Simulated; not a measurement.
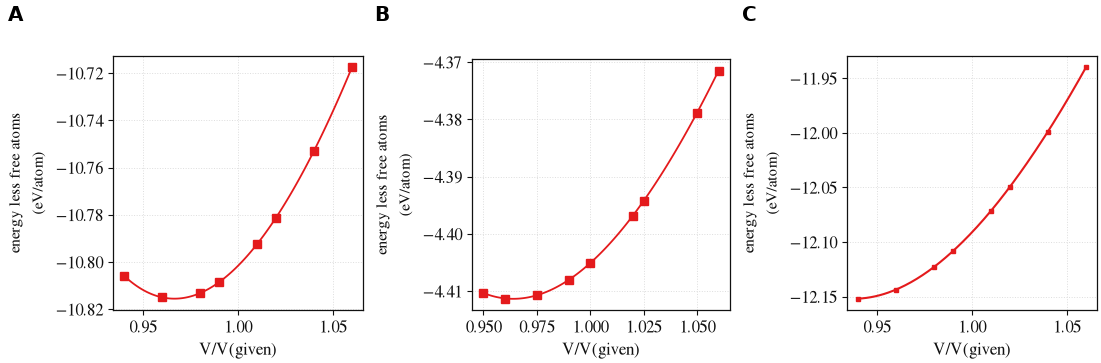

Each panel shows the energy less free atoms against V/V(given) for one of these solids: SnTe, Fm-3m (No. 225), 31.4 Å³/atom; W, Fm-3m (No. 225), 16.7 Å³/atom; ZrOs, Pm-3m (No. 221), 17.4 Å³/atom.

Calculation: periodic Kohn-Sham DFT of a crystal at fixed atoms, scaled to the stated factor times the given cell; pressure positive in compression, energy less spherical unpolarised free atoms. Level: LDA.

Q: Match the panels to the solids.

A: A is ZrOs (energy less free atoms from −10.8149 eV/atom to −10.7176 eV/atom, V0 16.79 Å³/atom, B0 235 GPa); B is SnTe (energy less free atoms from −4.4113 eV/atom to −4.3715 eV/atom, V0 30.32 Å³/atom, B0 50.4 GPa); C is W (energy less free atoms from −12.1519 eV/atom to −11.9401 eV/atom).

For SnTe, limits of the calculation: no spin-orbit coupling on heavy atoms; small gap, it may come from the mesh.

For W, limits of the calculation: no spin-orbit coupling on heavy atoms; the volumes run don't bracket the minimum of the energy, so any equilibrium value is extrapolated.

For ZrOs, limits of the calculation: no spin-orbit coupling on heavy atoms.

Timing: 25 timed runs behind this took 12 to 40 s of wall time each (median 17 s), on one thread of Arm Neoverse V2 or Intel Xeon Platinum 8488C (Sapphire Rapids). Launch command: `dft run input.yaml --threads 1 --pin off --max-ram 3072MiB --backend cpu --events-out ev --progress --plain --runs-dir out`. The hosts were shared, and the program was a development build.
